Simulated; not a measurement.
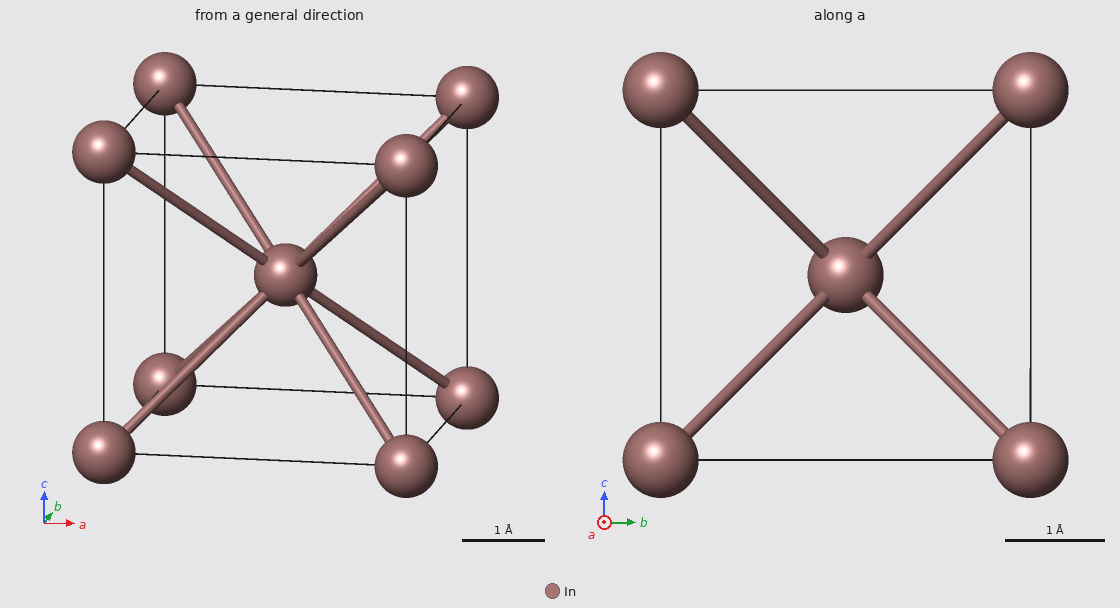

Ball-and-stick model, viewed from a general direction and along the a axis. The conventional unit cell is outlined; an atom on or near a face, edge or corner is repeated at each equivalent position.

What is the cell content?

Answer. 2 (indium), counting shared atoms by their share.

Identify the Bravais lattice.

Answer. Body-centred cubic.

Space group?

Answer. Im-3m (No. 229), with In on 2a.

Which prototype does it follow?

Answer. Body-centred cubic (W type).

To which atoms is each In bonded?

Answer. Eight In in a cubic arrangement at about 3.3 Å.

What kind of network do the bonds form?

Answer. The bonds build a three-dimensional framework.

Origin of the cell: a structure listed in the Materials Project. Earlier steps of the study may have refined or changed the cell and positions. The program was used for an electronic-structure calculation on it.

Timing: a run of the PBEsol single point behind this took 0.5 s on 4 threads of Arm Neoverse N1, with a peak memory of 0.26 GiB. The host was shared with other jobs. The program was a development build.
